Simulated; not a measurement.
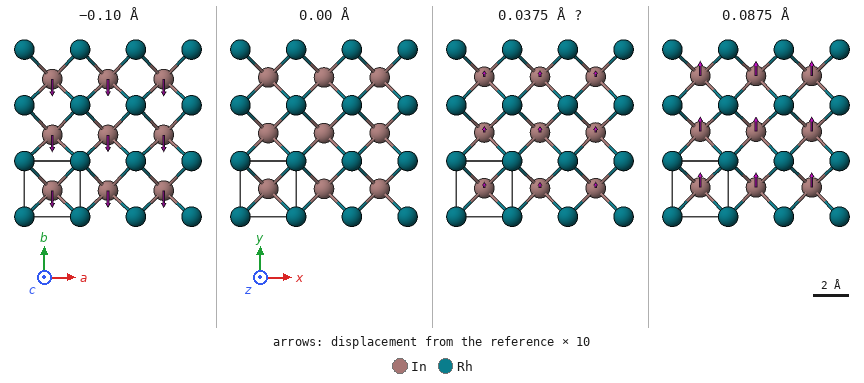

Energy scan for crystalline InRh (Pm-3m), in which the whole In sublattice is shifted rigidly, along Cartesian [0 1 0], all else fixed. The picture is a ball-and-stick view of the cell of the calculation, repeated 3 × 3 × 2 with one cell outlined, seen along the c axis. Purple arrows: displacements from the reference.

The calculation used DFT r2SCAN, scalar-relativistic, plane waves, PAW. Set-up: plane-wave cutoff 500 eV; k-point mesh 16 × 16 × 16; occupations gaussian; smearing width 0.15 eV; no spin polarisation. Energies (free energies at the smearing named) are counted from the cell as listed in its source, which wasn't relaxed.

| displacement (Å) | ΔE (meV/cell) |
| --- | --- |
| −0.1000 | 31.7 |
| −0.0500 | 7.9 |
| 0.0000 | 0.0 |
| 0.0125 | 0.5 |
| 0.0250 | 2.0 |
| 0.0375 | ? |
| 0.0625 | 12.4 |
| 0.0750 | 17.8 |
| 0.0875 | 24.3 |

**Estimate the missing energy from the other rows, and compare with the calculation.**

A straight line between the two neighbours gives 5.5 meV/cell. A cubic through the four nearest rows (0.0125, 0.0250, 0.0625, 0.0750) gives, with Lagrange weights, (−0.3000)(0.5) + (1.0000)(2.0) + (0.5000)(12.4) + (−0.2000)(17.8) = 4.5 meV/cell. The calculation gives 4.5 meV/cell, so the cubic is right to the digits shown and the straight line 1.0 meV/cell too high, as the curve bends upwards here.

The whole profile:

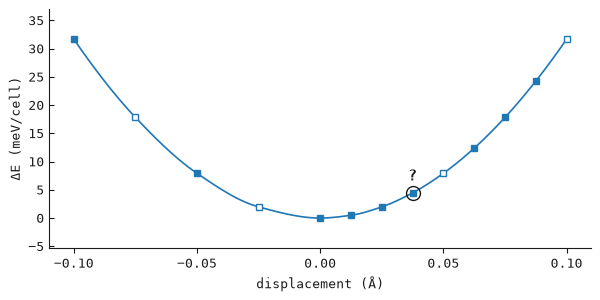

Time and hardware: 9 of the runs behind this (r2SCAN single point; inputs of 2 atoms) needed 12 to 55 s of wall time each (median 53 s), on one thread of Arm Neoverse V1. Launch command: `dft run input.yaml --threads 1 --pin off --max-ram 2560MiB --backend cpu --events-out ev --progress --plain --runs-dir out`. The hosts were shared, so the times are rough. The program was a development build.
